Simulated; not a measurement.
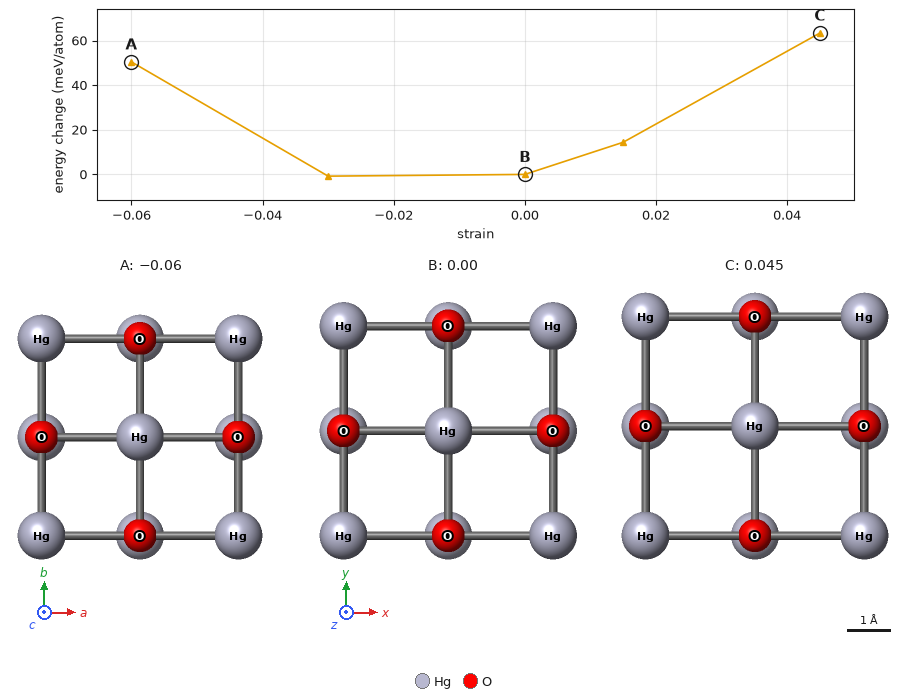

Energy scan for solid HgO (Fm-3m), in which the cell is strained equally along x and y, with the atoms kept at their fractional coordinates. x, y and z are the Cartesian axes of the input. The lettered frames are marked on the plot. Style: ball-and-stick. Shown: the conventional cell (4 times the calculation's cell), along the c axis. Lengths and directions refer to the drawn axes.

Method: DFT PBE+D3(BJ), scalar-relativistic, plane waves, PAW. (plane-wave cutoff 420 eV; k-point mesh 16 × 16 × 16; occupations gaussian; smearing width 0.15 eV; no spin polarisation). Energies (free energies at the smearing named) are counted from the cell as listed in its source, which wasn't relaxed.

Question: Describe the profile.

Answer: The lowest computed point lies at the strain −0.03 (−0.8 meV/atom). The unrelaxed reference is under a pressure of −3.7 GPa, which tilts the curve. The distortion takes the space group from Fm-3m to I4/mmm. At the strain −0.06 the cell of the drawing goes a 4.934 → 4.638 Å, b 4.934 → 4.638 Å.

The computed points:

```csv
strain,energy change (meV/atom)
−0.060,50.4
−0.030,−0.8
0.000,0.0
0.015,14.4
0.045,63.4
```

Run times: 5 of the runs behind this (PBE+D3(BJ) single point; inputs of 2 atoms) took 2.4 to 6 s of wall time each (median 5.2 s), on one thread (processor not recorded). The program was a development build.
